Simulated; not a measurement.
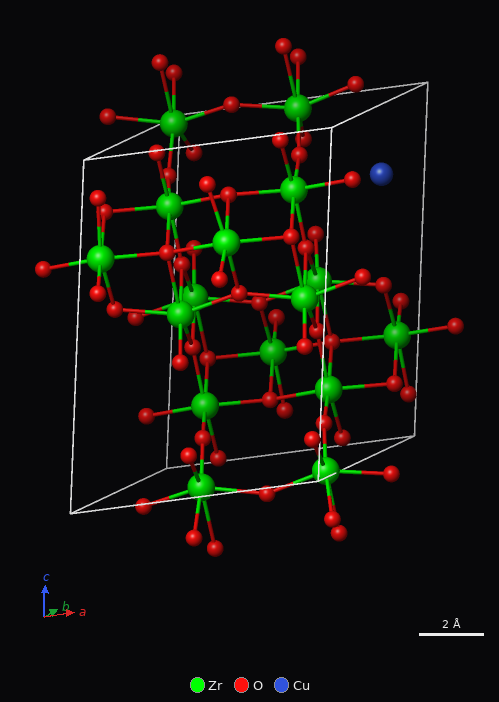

**Figure 1.** The structure as given in the input (ball-and-stick view of the cell of the calculation, seen slightly off an axis; bonded neighbours outside the cell are drawn too). An atom can appear more than once, as a periodic image.

**Single-point calculation of Zr16CuO32 (charge +1) (part 1 of 3)**

- system: Zr16CuO32 (defect cell, 49 atoms in the cell, total charge +1)
- method: DFT PBE, scalar-relativistic, plane waves, PAW, spin-polarised

The structure derives from a Materials Project entry.

## What the program printed
```
Engine: dft, x86_64-unknown-linux-gnu
Pseudopotentials: kind: paw
Pseudopotential: Zr, paw, valence charge 12, recommended cutoff 420 eV (normal), Zr.paw
Pseudopotential: O, paw, valence charge 6, recommended cutoff 420 eV (normal), O.paw
Pseudopotential: Cu, paw, valence charge 19, recommended cutoff 420 eV (normal), Cu.paw
Functional definition: PBE
  parameter kappa = 0.804
  parameter beta = 0.06672455060314922
  exchange = pbe_x(kappa = kappa, mu = beta*pi^2/3)
  correlation = pbe_c(beta = beta)
Crystal: 49 atoms, lattice volume = 713.396 Å³
Basis set: ecut = 420 eV, 13895 PW (Γ), exchange–correlation on 108×120×150 points (8 copies of the dense FFT grid, shifted against one another)
Bands: 251, of which v1, the nominal top of the filled ones, is band 201 counted from 1 (200 counted from 0)
Symmetry: 1 space group operations
Space group: P1 (ITA 1), of the structure as read, at distance tolerance 8.9e-5 Å
Magnetic group: BNS 1.1 (UNI 1), of the structure as read, at distance tolerance 8.9e-5 Å
k-points: 4
Non-local potential: Zr, projectors of the file, l = 0: 3, l = 1: 2, l = 2: 2, l = 3: 2
Non-local potential: O, projectors of the file, l = 0: 2, l = 1: 2, l = 2: 1
Non-local potential: Cu, projectors of the file, l = 0: 3, l = 1: 2, l = 2: 3, l = 3: 1
PAW form: soft (Blöchl's): semilocal exchange-correlation on the pseudo side does not see the compensation charge
PAW one-centre angular grid: Zr, 590 points (default); XC on 64 Gauss nodes
PAW one-centre angular grid: O, 110 points (default); XC on 64 Gauss nodes
PAW one-centre angular grid: Cu, 590 points (default); XC on 64 Gauss nodes
Initial density: superposition of atomic densities (chi_scale 0.1, normalization cell, long waves kept (reshape's long-wave potential 0.36 eV rms))
Starting moments: Σ|m| = 0.68 μB on 4 of 49 sites
Initial wavefunctions: pseudopotential atomic-orbital guess
Functional: x = pbe(κ = 0.804, μ = 0.2195149727645171), c = pbe(β = 0.06672455060314922)
SCF iter   1: F=—  HF=-91817.049709 eV  |F-HF|=—  |Δ(HF+E_count)|=         —  Δρ=3.10e-2 (↑3.10e-2 ↓3.07e-2)  dr2=2.98e1  dr2_m=6.44e-2  M=0.000 μB ∫|m|=0.089 μB  β_m=0.30  ethr=3.10e-3  ⟨swp⟩=5.0  Hψ=6735  notcnv=0  defer=56
Mixer restart at iter 1: flushing history
preconditioner: auto → Resta (q_TF=auto, 2.480 Å⁻¹)  ε∞=5.3  [insulator: Δε(μ)=2.038 eV  Ē_g=10.901 eV  σ=0.050 eV  W_gap=1.00  n_scr=180 (ndim 8)  ℏωp=22.7 eV  f_vac=0.036  D(μ)=0.00/eV (n_scr^D=0)  ε∞_Penn≈5.3]
spin=Collinear: Resta preconditioning applied to the charge; magnetization (m = ρ↑ − ρ↓) channel mixes plain (no charge-response kernel on spin).
SCF iter   2: F=—  HF=-91813.543593 eV  |F-HF|=—  |Δ(HF+E_count)|=    3.51e0  Δρ=1.98e-2 (↑1.95e-2 ↓1.98e-2)  dr2=1.34e1  dr2_m=3.41e-2  M=0.000 μB ∫|m|=0.070 μB  β_m=0.49  ethr=3.10e-3  ⟨swp⟩=2.0  Hψ=3951  notcnv=0  defer=361
SCF iter   3: F=—  HF=-91814.154483 eV  |F-HF|=—  |Δ(HF+E_count)|=   6.11e-1  Δρ=1.11e-2 (↑1.09e-2 ↓1.11e-2)  dr2=3.96e0  dr2_m=4.20e-3  M=0.000 μB ∫|m|=0.031 μB  β_m=0.51  ethr=3.10e-3  ⟨swp⟩=2.0  Hψ=3647  notcnv=0  defer=361
SCF iter   4: F=—  HF=-91814.133617 eV  |F-HF|=—  |Δ(HF+E_count)|=   2.09e-2  Δρ=7.74e-3 (↑7.70e-3 ↓7.74e-3)  dr2=1.36e0  dr2_m=4.95e-5  M=0.000 μB ∫|m|=0.009 μB  β_m=0.48  ethr=9.85e-4  ⟨swp⟩=3.0  Hψ=4061  notcnv=0  defer=342
SCF iter   5: F=—  HF=-91813.979403 eV  |F-HF|=—  |Δ(HF+E_count)|=   1.54e-1  Δρ=2.56e-3 (↑2.56e-3 ↓2.56e-3)  dr2=2.00e-1  dr2_m=1.14e-4  M=0.000 μB ∫|m|=0.003 μB  β_m=0.62  ethr=3.39e-4  ⟨swp⟩=2.5  Hψ=3982  notcnv=0  defer=342
SCF iter   6: F=—  HF=-91814.090801 eV  |F-HF|=—  |Δ(HF+E_count)|=   1.11e-1  Δρ=1.03e-3 (↑1.03e-3 ↓1.01e-3)  dr2=4.70e-2  dr2_m=1.36e-5  M=0.000 μB ∫|m|=0.001 μB  β_m=0.66  ethr=4.97e-5  ⟨swp⟩=2.0  Hψ=3964  notcnv=0  defer=348
SCF iter   7: F=—  HF=-91814.118222 eV  |F-HF|=—  |Δ(HF+E_count)|=   2.74e-2  Δρ=5.90e-4 (↑5.81e-4 ↓5.90e-4)  dr2=1.33e-2  dr2_m=3.96e-6  M=0.000 μB ∫|m|=0.001 μB  β_m=0.76  ethr=1.17e-5  ⟨swp⟩=2.0  Hψ=2896  notcnv=0  defer=348
SCF iter   8: F=—  HF=-91814.134666 eV  |F-HF|=—  |Δ(HF+E_count)|=   1.64e-2  Δρ=3.64e-4 (↑3.61e-4 ↓3.64e-4)  dr2=4.02e-3  dr2_m=2.44e-7  M=0.000 μB ∫|m|=0.001 μB  β_m=0.70  ethr=3.31e-6  ⟨swp⟩=2.0  Hψ=2862  notcnv=0  defer=348
SCF iter   9: F=—  HF=-91814.136673 eV  |F-HF|=—  |Δ(HF+E_count)|=   2.01e-3  Δρ=1.12e-4 (↑1.12e-4 ↓1.12e-4)  dr2=3.96e-4  dr2_m=6.13e-8  M=0.000 μB ∫|m|=0.000 μB  β_m=0.79  ethr=9.99e-7  ⟨swp⟩=2.0  Hψ=3048  notcnv=0  defer=348
SCF iter  10: F=—  HF=-91814.137602 eV  |F-HF|=—  |Δ(HF+E_count)|=   9.29e-4  Δρ=6.84e-5 (↑6.80e-5 ↓6.84e-5)  dr2=1.20e-4  dr2_m=3.73e-9  M=0.000 μB ∫|m|=0.000 μB  β_m=0.90  ethr=9.86e-8  ⟨swp⟩=2.0  Hψ=2848  notcnv=0  defer=348
SCF iter  11: F=—  HF=-91814.137734 eV  |F-HF|=—  |Δ(HF+E_count)|=   1.32e-4  Δρ=5.72e-5 (↑5.72e-5 ↓5.72e-5)  dr2=7.88e-5  dr2_m=9.60e-11  M=0.000 μB ∫|m|=0.000 μB  β_m=0.75  ethr=3.00e-8  ⟨swp⟩=2.0  Hψ=3066  notcnv=0  defer=348
SCF iter  12: F=—  HF=-91814.137775 eV  |F-HF|=—  |Δ(HF+E_count)|=   4.05e-5  Δρ=1.70e-5 (↑1.68e-5 ↓1.70e-5)  dr2=7.57e-6  dr2_m=1.28e-9  M=0.000 μB ∫|m|=0.000 μB  β_m=0.78  ethr=1.96e-8  ⟨swp⟩=2.0  Hψ=3062  notcnv=0  defer=348
SCF iter  13: F=—  HF=-91814.137781 eV  |F-HF|=—  |Δ(HF+E_count)|=   6.40e-6  Δρ=7.83e-6 (↑7.83e-6 ↓7.83e-6)  dr2=1.96e-6  dr2_m=4.80e-11  M=0.000 μB ∫|m|=0.000 μB  β_m=0.82  ethr=1.88e-9  ⟨swp⟩=2.0  Hψ=3062  notcnv=0  defer=348
SCF iter  14: F=—  HF=-91814.137782 eV  |F-HF|=—  |Δ(HF+E_count)|=   8.18e-7  Δρ=5.79e-6 (↑5.79e-6 ↓5.76e-6)  dr2=7.93e-7  dr2_m=7.39e-12  M=0.000 μB ∫|m|=0.000 μB  β_m=0.81  ethr=4.88e-10  ⟨swp⟩=2.0  Hψ=3066  notcnv=0  defer=348
SCF iter  15: F=—  HF=-91814.137783 eV  |F-HF|=—  |Δ(HF+E_count)|=   4.29e-7  Δρ=2.73e-6 (↑2.72e-6 ↓2.73e-6)  dr2=1.51e-7  dr2_m=1.03e-11  M=0.000 μB ∫|m|=0.000 μB  β_m=0.80  ethr=1.97e-10  ⟨swp⟩=2.0  Hψ=3616  notcnv=0  defer=348
SCF iter  16: F=-91814.137783 eV  HF=-91814.137783 eV  |F-HF|=1.23e-8  |Δ(HF+E_count)|=   3.32e-8  Δρ=9.60e-7 (↑9.55e-7 ↓9.60e-7)  dr2=2.70e-8  dr2_m=1.97e-12  M=0.000 μB ∫|m|=0.000 μB  ethr=2.49e-11  ⟨swp⟩=12.5  Hψ=9703  notcnv=0
SCF 1 converged in 16 iterations: F = -91814.137783 eV  dr2 = 2.70e-8
  greatest PAW one-centre occupation: 1.000 electrons in one spin orbital (limit 2), on the Cu atom at site 48 (counted from 0), in its partial waves of l = 0
```

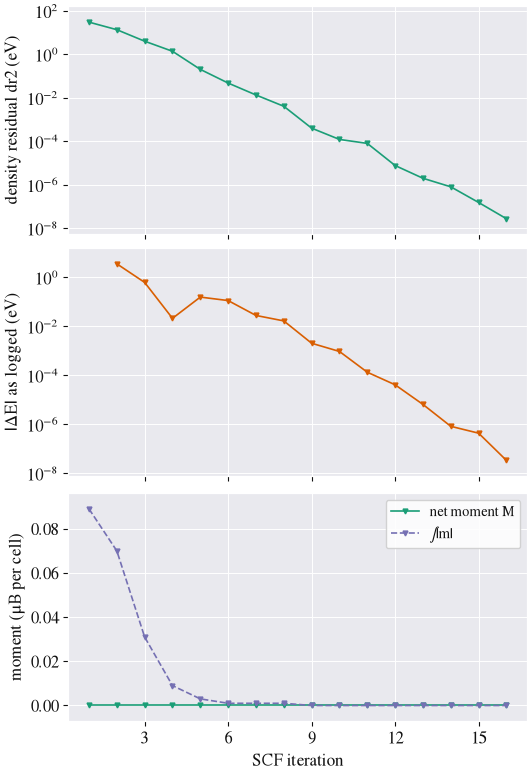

**Figure 2.** Convergence of the self-consistent field: density residual dr2, size of the energy change and magnetic moment against the SCF iteration. The residual falls at every step. The net moment stays at 0.0 μB per cell, and ∫|m| falls to zero.

```
WARN: the starting moments were not kept: the SCF closed with an absolute magnetisation of 1.8e-6 μB, where they sum to 0.68 μB in size (4 sites). That is at most 0.1 of that sum. Measured as dr2_m measures the in/out step, that magnetisation stands 3.9e-13 eV from none, at or under the dr2_threshold of 1.0e-7 eV: it is no larger than a step whose dr2_m would equal this threshold. The system may hold no moment; this SCF shows only that its start led to no more than that. To try another start: raise the starting moments (crystal.atoms[].spin, magnetization.per_species, magnetization.initial_magnetization, or on a non-collinear deck that types none of these the spinor_matrix: blocks that start its atoms; where the total moment is fixed, keep their sum and leave initial_magnetization as it is; typed ones take the place of any that the run laid by itself, positive ones on a crystal's lanthanoids without a Hubbard term where scf.initial_density.shell_occupations: [] is typed) or, if the notice of its spin-set hold's release reads "site moments contracting" or "site moments show no strong build", lengthen the hold (scf.mixing.spin_hold: { on: { confirm: 4 } }). Each may lead to a state that holds a moment. A second SCF, from the converged charge density, with the starting moments and any scf.initial_density.shell_occupations laid on it anew, would have followed, and was not run: the deck does not ask for one (magnetization.retry_lost_moments is false, the default). To let it run, set magnetization.retry_lost_moments: true and run the deck again, where that key's refused combinations let it; where memory then withholds it, that run's warning says so.
SCF converged after 16 iterations
Magnetization: 0.0000 μB (201.0000 up, 201.0000 down)
Absolute magnetization: 0.0000 μB (∫|ρ↑−ρ↓|, with the PAW one-centre terms)
Spin contamination: 0.0000 ħ² per cell (⟨S²⟩ above its minimum at these occupations)
Per-site moments (μB) at R_I (Å): [(-7.613098691083264e-9, 0.8371735112473713), (9.881027113196272e-11, 0.8198530734393719), (9.307346757212956e-9, 0.8237068475418243), (5.974846542210443e-10, 0.8215447149505922), (-2.3005301137286074e-8, 0.8152534691757733), (5.7831912862655424e-11, 0.7930033617596726), (2.8434170143156385e-9, 0.797267546095601), (2.5491510023208934e-9, 0.7921758424263374), (-7.60237676681917e-9, 0.8081499096543769), (3.1054345255402378e-9, 0.7917075507008852), (5.4892788843819325e-9, 0.7943516997866189), (3.4009869375891414e-9, 0.7930874727547021), (3.1692245638360393e-9, 0.8293606444965612), (7.722282565725212e-10, 0.818303663182994), (1.6374531801861101e-9, 0.8176877101530363), (-4.699838952810957e-9, 0.8186070165944791), (-3.1226740602785363e-9, 0.8354882047222647), (-1.4770031199403328e-9, 0.8377165030742872), (-2.989503626932556e-9, 0.8349363457196596), (-4.440944695593025e-8, 0.8402763654770151), (-3.992399604529499e-9, 0.8577065062188757), (-5.543484455345776e-8, 0.853275571438291), (-2.128779981941883e-10, 0.8553755570311382), (-7.495914006241709e-8, 0.8583019676381436), (2.417522457643403e-7, 0.8152534691757733), (1.454154804321596e-10, 0.7930033617596726), (-3.725654910229687e-8, 0.797267546095601), (-4.880815748589354e-10, 0.7921758424263374), (-3.87598827598351e-8, 0.8663855411697418), (-1.5215613042883848e-9, 0.8636018431833375), (-6.539912415699651e-9, 0.8822080002619328), (-8.826498671811279e-9, 0.8677219134419345), (-8.523600043560698e-10, 0.8654969012610447), (-7.378982679933424e-10, 0.8652111188618171), (1.627475676283191e-9, 0.8620843280984263), (-1.7332680036177574e-10, 0.8626615982039043), (-7.710951695037476e-8, 0.8081499096543769), (4.4777948712623753e-10, 0.7917075507008852), (-3.01889912431942e-8, 0.7943516997866189), (-6.643312166610694e-9, 0.7930874727547021), (-1.628693905363899e-9, 0.8568301471084426), (-2.0327367113297948e-9, 0.8497867843226949), (-9.50100715370923e-10, 0.8578751962379594), (5.140228171323529e-10, 0.8567739161520035), (2.1646094697851203e-7, 0.8371735112473713), (-1.8611769310761258e-10, 0.8446661458390187), (-1.7686382349647365e-8, 0.8361332788936325), (-9.041203277043884e-10, 0.8376224343349109), (-8.7608304965099e-8, 0.8727277399799609)]
Free energy (F): -91814.137783 eV
Harris-Foulkes:  -91814.137783 eV  (|F-HF|=1.23e-8)
Internal energy: -91814.137783 eV  (E = F + TS)
E sigma→0 (E₀):  -91814.137783 eV
Fermi energy:    8.547559 eV
--- Per-component energies (eV) ---
  E_band       = -3161.137662
  E_kinetic    = 11260.874926
  E_local      = -33907.075800  (includes V_loc(G=0)·N_el)
  E_nonlocal   = 3154.558493
  E_hartree    = 12707.746090
  E_xc         = -5051.919827
  E_vxc        = -6199.900942  (∫ρ·V_xc dr)
  E_paw        = -53982.637828  (= ΣΔE_a)
  E_vpaw       = -2885.151033  (= ΣTr[D̂ρ^β])
  E_aug_tail   = 0.079460  (compensation charges beyond the density's cutoff)
  E_ewald      = -25995.763296
  E_smearing   = -0.000000  (= −TS)
  E_closure    = -0.000000  (closes the sum)
  E_deformation_potential = 16.386346  (in the stress; not in F)
  Σ components = -91814.137783   (vs F -91814.137783, Δ=0.00e0)
```

Cost: the run behind this (49 atoms in its input) needed 5.6 min of wall time on 4 threads of AMD EPYC 7R43 (Zen 3), with a peak memory of 3.7 GiB. The command was `dft run input.yaml --threads 4 --pin off --max-ram 10240MiB --backend cpu --events-out ev --progress --plain --runs-dir out`. The host was shared, so the time is rough. The program was a development build.
